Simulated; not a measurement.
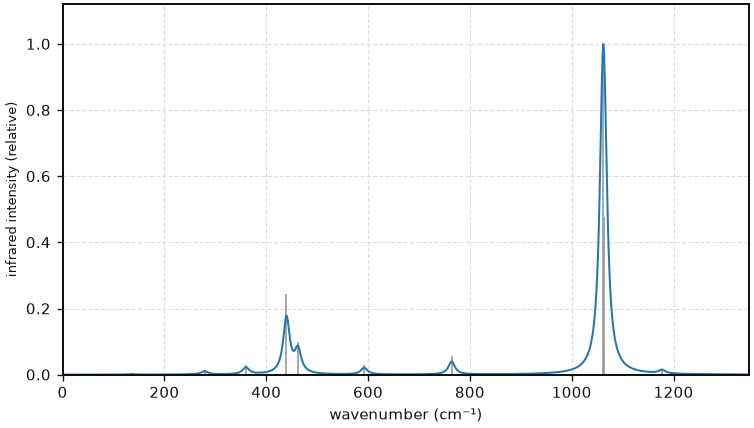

The plot gives the computed infrared spectrum of the zone-centre phonons for SiO₂, space group P4_12_12 (No. 92). Lines are broadened by Lorentzians of 15 cm⁻¹ full width; the spectrum is scaled to its strongest line. These are zero-field (TO) frequencies; inactive modes don't show.

Starting cell:
```
Si O
1.0
     5.03411    0.00000    0.00000
     0.00000    5.03411    0.00000
     0.00000    0.00000    7.02159
Si O
4 8
Direct
  0.70273 0.70273 0.50000
  0.79727 0.20273 0.75000
  0.20273 0.79727 0.25000
  0.29727 0.29727 0.00000
  0.89973 0.76009 0.32249
  0.10027 0.23991 0.82249
  0.76009 0.89973 0.67751
  0.26009 0.60027 0.07249
  0.23991 0.10027 0.17751
  0.39973 0.73991 0.42751
  0.60027 0.26009 0.92751
  0.73991 0.39973 0.57249
```

Calculation: perturbation theory at the zone centre of a relaxed insulator, optical modes (intensities summed over a level), dielectric tensors and Born charges, a negative frequency is imaginary, spin-unpolarised plane waves. Level: PBEsol.

- periodic directions: 3
- potentials: PAW
- wave cutoff: 420 eV
- k mesh: 4×4×4

### Which are the strongest infrared lines?

The strongest infrared line is at 1061.3 cm⁻¹, followed by 1064.3 (48 % of it), 439.8 (25 % of it) and 462.4 (10 % of it).

Caveats: empty bands loosely converged; reference bands not vouched for.

The PBEsol phonon run behind this needed 2.3 min of wall time on one NVIDIA H100 GPU, with 2 threads of AMD EPYC 7R13 (Zen 3). The host was shared, and the program was a development build.
